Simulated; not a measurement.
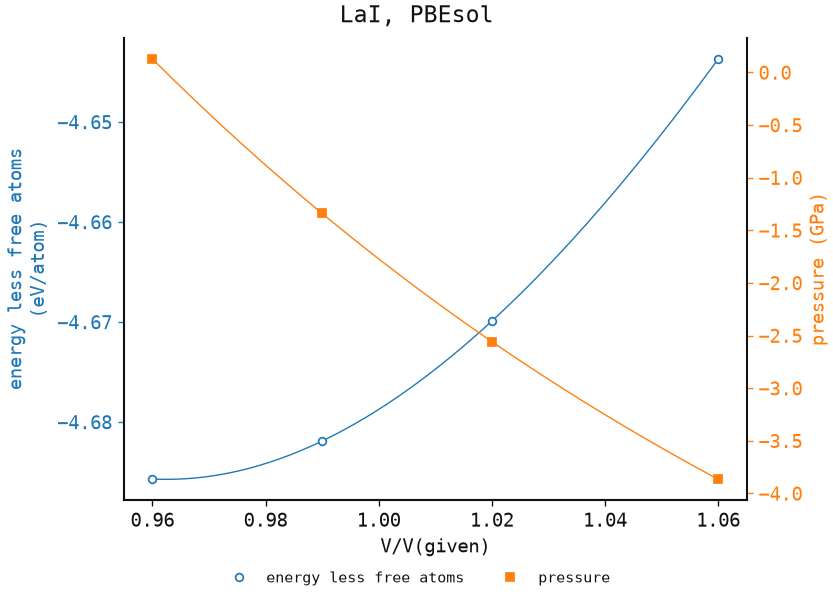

Computed with an electronic-structure code: periodic Kohn-Sham DFT of a crystal at fixed atoms, scaled to the stated factor times the given cell; pressure positive in compression, energy less spherical unpolarised free atoms. Level: PBEsol.

- method: all-electron LAPW
- relativity: scalar
- k mesh: 8×8×3
- occupations: Fermi–Dirac
- smearing width: 0.02 eV
- basis error target: 1 (meV/atom)
- nucleus: Gaussian

Cell as given: a = 3.929 Å, b = 3.929 Å, c = 9.712 Å, α = 90.00°, β = 90.00°, γ = 120.00°; 4 atoms.

Energy less free atoms and pressure against V/V(given) for LaI, space group P6_3/mmc (No. 194).

V(given) is 32.46 Å³/atom.

The energy less free atoms rises from −4.6857 eV/atom at V/V(given) 0.96 to −4.6437 eV/atom at 1.06. The pressure falls from 0.128 GPa at V/V(given) 0.96 to −3.866 GPa at 1.06, and changes sign near 0.96.

Note: no spin-orbit coupling on heavy atoms; the atomic fractions, and in a volume scan the shape, are frozen while scaling, which makes layered, chain and framework solids too stiff.

Cost: 4 timed runs behind this (inputs of 4 atoms) took 36 to 38 s of wall time each, on one thread of Arm Neoverse V2. Launch command: `dft run input.yaml --threads 1 --pin off --max-ram 4096MiB --backend cpu --events-out ev --progress --plain --runs-dir out`. The hosts were shared, so the times are rough. The program was a development build.
